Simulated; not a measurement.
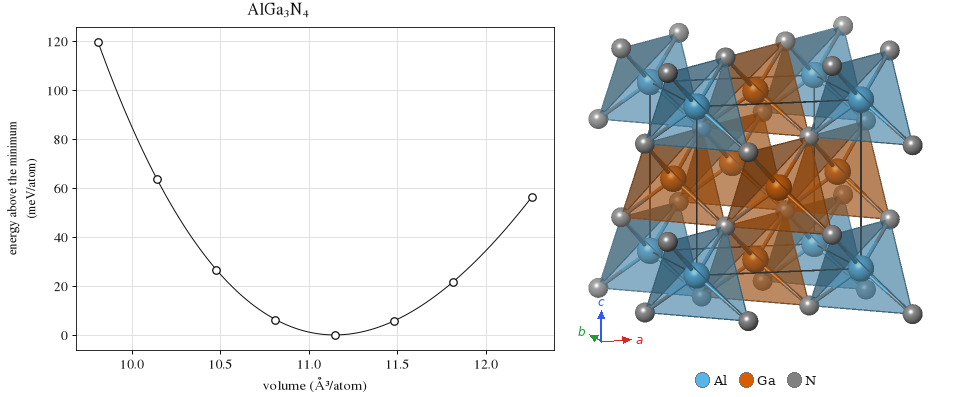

The picture above shows the energy above the minimum against volume for AlGa₃N₄, space group P-43m (No. 215). The conventional cell is drawn beside the plot.

Structure:
```yaml
crystal:
  lattice:
    - [4.46763, 0.00000, 0.00000]
    - [0.00000, 4.46763, 0.00000]
    - [0.00000, 0.00000, 4.46763]
  atoms:
    - { symbol: Al, position: [0.00000, 0.00000, 0.00000] }
    - { symbol: Ga, position: [0.50000, 0.50000, 0.00000] }
    - { symbol: Ga, position: [0.50000, 0.00000, 0.50000] }
    - { symbol: Ga, position: [0.00000, 0.50000, 0.50000] }
    - { symbol: N, position: [0.75503, 0.75503, 0.24497] }
    - { symbol: N, position: [0.75503, 0.24497, 0.75503] }
    - { symbol: N, position: [0.24497, 0.75503, 0.75503] }
    - { symbol: N, position: [0.24497, 0.24497, 0.24497] }
```

Calculation: third-order Birch-Murnaghan fit to density functional energies at scaled volumes of the given relaxed cell, shape and atoms relaxed at each volume (as far as symmetry leaves them free); energies count from the fitted minimum; plane waves with PAW datasets, Γ-centred k mesh. Level: PBEsol, no spin polarisation.

```tsv
setting	value
wave cutoff	420 eV
k mesh	6×6×6
occupations	Gaussian
smearing width	0.02 eV
```

From this curve and the settings, what does the calculation give for the pressure and gap on the k mesh at the same points?

The pressure falls from 32.04 GPa at volume 9.809 Å³/atom to −14.89 GPa at 12.261 Å³/atom, and changes sign near 11.15 Å³/atom. The gap on the k mesh stays open and runs from 3.189 eV at volume 9.809 Å³/atom to 1.645 eV at 12.261 Å³/atom.

```json
{"volume (Å³/atom)": "9.809", "pressure (GPa)": "32.04", "gap on the k mesh (eV)": "3.189"}
{"volume (Å³/atom)": "10.143", "pressure (GPa)": "22.04", "gap on the k mesh (eV)": "2.951"}
{"volume (Å³/atom)": "10.478", "pressure (GPa)": "13.50", "gap on the k mesh (eV)": "2.722"}
{"volume (Å³/atom)": "10.812", "pressure (GPa)": "6.22", "gap on the k mesh (eV)": "2.502"}
{"volume (Å³/atom)": "11.147", "pressure (GPa)": "-0.01", "gap on the k mesh (eV)": "2.290"}
{"volume (Å³/atom)": "11.481", "pressure (GPa)": "-5.32", "gap on the k mesh (eV)": "2.088"}
{"volume (Å³/atom)": "11.815", "pressure (GPa)": "-9.87", "gap on the k mesh (eV)": "1.893"}
{"volume (Å³/atom)": "12.261", "pressure (GPa)": "-14.89", "gap on the k mesh (eV)": "1.645"}
```

Wall-clock times with 8 atoms in the input, where recorded: PBEsol relaxation (7 runs), 2.5 to 3.6 s each on 2 threads of Intel Xeon 6975P-C (Granite Rapids); PBEsol cell relaxation, 13 s on 2 threads of Arm Neoverse V2. Launch command: `dft run input.yaml --threads 2 --pin off --max-ram 5120MiB --backend cpu --events-out ev --progress --plain --runs-dir out`. Each time covers all that its run computed. The hosts were shared, so the times are rough. The program was a development build.
